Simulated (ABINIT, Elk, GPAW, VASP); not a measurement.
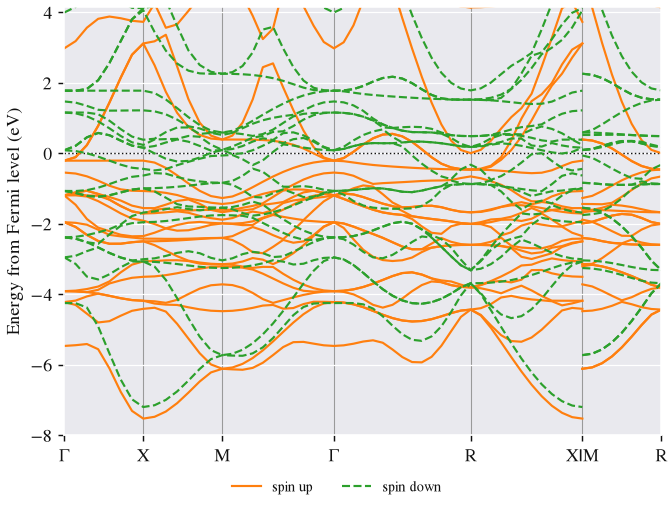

Band structure. Energies are counted from the Fermi level.

Q: Which of these calculations gave it?
A. Fe₃Ge, space group Pm-3m, 4 atoms in the cell (cubic a = 3.661 Å); LDA
B. wurtzite MnO, space group P6_3mc (No. 186), 4 atoms in the cell (a = 3.372 Å, c = 5.386 Å (hexagonal axes)); r2SCAN
C. zincblende AlN, space group F-43m (No. 216), 2 atoms in the primitive cell (cubic a = 4.377 Å); PBE
D. rocksalt TiC, space group Fm-3m, 2 atoms in the primitive cell (cubic a = 4.331 Å); LDA

A: A. A metal: bands cross the Fermi level along this path. At X the nearest levels lie 0.21 eV below and 0.15 eV above the Fermi level. A simple cubic lattice: the path Γ–X–M–Γ–R–X|M–R runs through the special points of its Brillouin zone.

Computed with GPAW 26.7.0: LDA, the program's PAW data sets (release 1.2.1) made for this functional, collinear spin, ferromagnetic start, no spin-orbit coupling, 7×7×7 k mesh, 600 eV cutoff, Fermi-Dirac smearing of 0.05 eV.

The run ends ferromagnetic, with 6.27 μB a cell. The magnetic state is the one that this start led to; another may lie lower. The cell is at −18 GPa in this functional. The cell comes from a database of computed structures, and whether it is the stable form of this composition wasn't checked. Bands are joined in order of energy, so crossings between the computed points show as kinks or gaps.

Wall times: LDA band structure in GPAW (4 atoms), 2 min on one thread. The hosts were shared with other jobs, which can slow a run.
